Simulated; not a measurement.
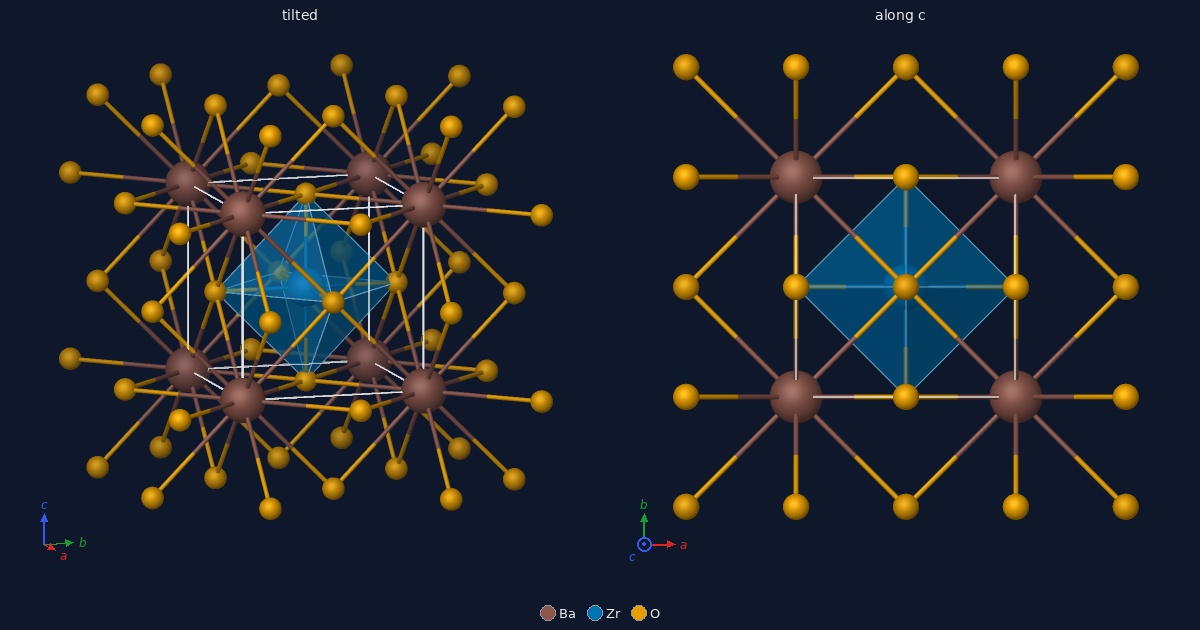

A polyhedral rendering, viewed slightly off an axis and along the c axis. The edges of the conventional unit cell are marked. Some neighbours outside the box are added.

BaZrO3, cubic perovskite, space group Pm-3m (No. 221), a = 4.205 Å, b = 4.205 Å, c = 4.205 Å, α = 90.00°, β = 90.00°, γ = 90.00°. Starting structure: a structure listed in the Materials Project. Earlier steps of the study may have refined or changed the cell and positions. It was run through an electronic-structure code as a DFT input.

This one geometry was computed with an electronic-structure code (DFT, plane waves, PAW) at five levels of theory: HSE06, r2SCAN, PBE, PBE with spin-orbit coupling and PBE0. It was relaxed beforehand with r2SCAN.

Question: Which level gives the highest pressure at this volume, and what does that say about its equilibrium volume?

Answer: Highest: PBE (2.4 GPa) and PBE with spin-orbit coupling (2.4 GPa), which points to the largest equilibrium volume. Lowest, with the smallest volume: HSE06 (-1.5 GPa) and PBE0 (-1.5 GPa). Levels within 0.5 GPa of each other can't be told apart.

Question: How does the band gap change with the level of theory?

Answer: PBE with spin-orbit coupling: a gap of 3.19 eV, indirect; PBE: a gap of 3.22 eV, indirect; r2SCAN: a gap of 3.73 eV, indirect; HSE06: a gap of 4.69 eV, indirect; PBE0: a gap of 5.44 eV, indirect.

Question: Collect the results in a table.

Answer:
| level | cutoff (eV) | k-mesh of the run's cell | gap (eV) | pressure (GPa) |
| --- | --- | --- | --- | --- |
| HSE06 | 420 | 4×4×4 | 4.69 | -1.5 |
| r2SCAN | 500 | 6×6×6 | 3.73 | 0.0 |
| PBE | 420 | 6×6×6 | 3.22 | 2.4 |
| PBE with spin-orbit coupling | 420 | 6×6×6 | 3.19 | 2.4 |
| PBE0 | 420 | 4×4×4 | 5.44 | -1.5 |

Gaps are taken on the k-mesh, the band path or extra points of each run.

Run times: 5 timed runs behind this (inputs of 5 atoms) took 1.3 to 22 s of wall time each (median 5 s), on 4 threads of Arm Neoverse V2. Among them: PBE band structure, 1.3 s; r2SCAN single point, 1.8 s; PBE0 single point, 22 s; HSE06 single point, 22 s. Launch command: `dft run input.yaml --threads 4 --pin off --max-ram 6451MiB --backend cpu --events-out ev --progress --plain --runs-dir out`. The times give a sense of scale, and aren't a controlled comparison. The hosts were shared, and the program was a development build.
